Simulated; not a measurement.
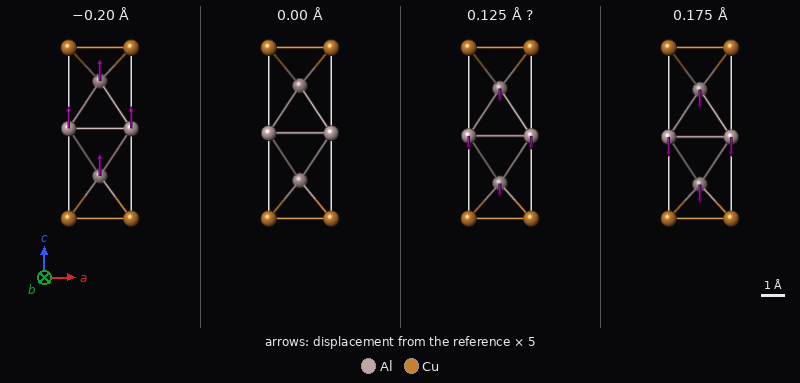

A scan of solid Al₃Cu (P4/mmm): the whole Al sublattice is shifted rigidly, towards the nearest copy of atom 4 (Cu) at 3.796 Å, all else fixed. A ball-and-stick model of the cell of the calculation, repeated 1 × 1 × 1 with one cell outlined, seen along the b axis. Purple arrows: displacements from the reference.

All numbers below come from DFT r2SCAN, scalar-relativistic, plane waves, PAW. (plane-wave cutoff 500 eV; k-point mesh 18 × 18 × 6; occupations gaussian; smearing width 0.15 eV; no spin polarisation). Energies (free energies at the smearing named) are counted from the relaxed crystal.

```json
{"displacement (Å)": "−0.200", "E − E(ref) (meV/cell)": "126.8"}
{"displacement (Å)": "−0.100", "E − E(ref) (meV/cell)": "31.6"}
{"displacement (Å)": "0.000", "E − E(ref) (meV/cell)": "0.0"}
{"displacement (Å)": "0.025", "E − E(ref) (meV/cell)": "2.0"}
{"displacement (Å)": "0.050", "E − E(ref) (meV/cell)": "7.9"}
{"displacement (Å)": "0.075", "E − E(ref) (meV/cell)": "17.8"}
{"displacement (Å)": "0.125", "E − E(ref) (meV/cell)": "?"}
{"displacement (Å)": "0.150", "E − E(ref) (meV/cell)": "71.2"}
{"displacement (Å)": "0.175", "E − E(ref) (meV/cell)": "97.0"}
```

Question: One row is withheld. What is its energy?

Answer: A straight line between the two neighbours gives 53.4 meV/cell. A cubic through the four nearest rows (0.050, 0.075, 0.150, 0.175) gives, with Lagrange weights, (−0.2000)(7.9) + (0.5000)(17.8) + (1.0000)(71.2) + (−0.3000)(97.0) = 49.4 meV/cell. The calculation gives 49.4 meV/cell, so the cubic is right to the digits shown and the straight line 4.0 meV/cell too high, as the curve bends upwards here.

The whole profile:

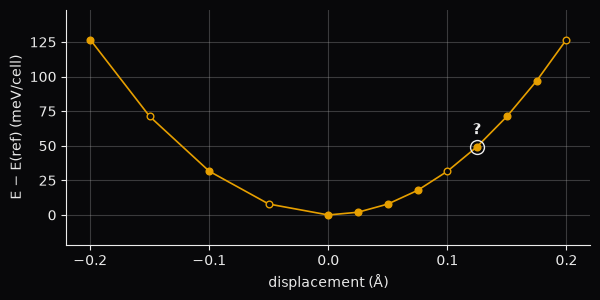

Time and hardware: 9 of the runs behind this (r2SCAN single point; inputs of 4 atoms) took 15 to 49 s of wall time each (median 17 s), on 1 to 2 threads of AMD EPYC 9R45 (Zen 5) or Intel Xeon at 2.5 GHz (Skylake/Cascade Lake). Launch command of the longest: `dft run input.yaml --threads 2 --pin off --max-ram 5120MiB --backend cpu --events-out ev --progress --plain --runs-dir out`. The hosts were shared, and the program was a development build.
